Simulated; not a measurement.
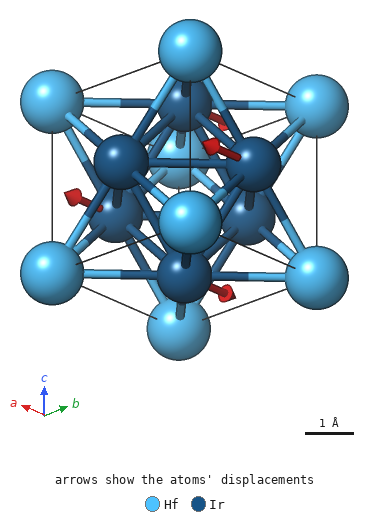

One vibrational mode of crystalline HfIr3 at the zone centre. The red arrows are the displacements of the atoms (eigenvector over the root of the mass), of arbitrary overall length and sign. Style: ball-and-stick. Shown: the cell of the calculation, from a free direction.

All numbers below come from DFT PBEsol, scalar-relativistic, plane waves, PAW.

The input:
```yaml
crystal:
  lattice:
    - [3.9253335023, 0.0, 0.0]
    - [0.0, 3.9253335023, 0.0]
    - [0.0, 0.0, 3.9253335023]
  atoms:
    - { symbol: Hf, position: [0.0, 0.0, 0.0] }
    - { symbol: Ir, position: [0.0, 0.5, 0.5] }
    - { symbol: Ir, position: [0.5, 0.0, 0.5] }
    - { symbol: Ir, position: [0.5, 0.5, 0.0] }
basis:
  ecutwfc: 420
kpoints:
  mp_grid: { grid: [12, 12, 12] }
hamiltonian:
  xc: pbesol
scf:
  occupations: { method: fermi_dirac, width: 0.15 }
output:
  eigenvalues: true
phonons:
  method: dfpt
  eigenvectors: true
```

Run as
```bash
dft run input.yaml --threads 1 --pin off --max-ram 3072MiB --backend cpu --events-out ev --progress --plain --runs-dir out
```

The frequencies depend somewhat on the k-mesh and the smearing.

> What mode is this, and where does it lie in the spectrum?

This is the T₂u mode (triply degenerate; one member of the set is drawn) at 17.6 meV, optical level 2 of 3, counted from below, silent by symmetry (neither infrared- nor Raman-active). The Hf atoms stay at rest; atoms of one kind move against one another, with no net shift of their sublattice.

A run of the PBEsol phonon calculation behind this took 14 min (wall time) on one thread of Arm Neoverse V1, with a peak memory of 2.2 GiB. The host was shared, so the time is rough. The program was a development build.
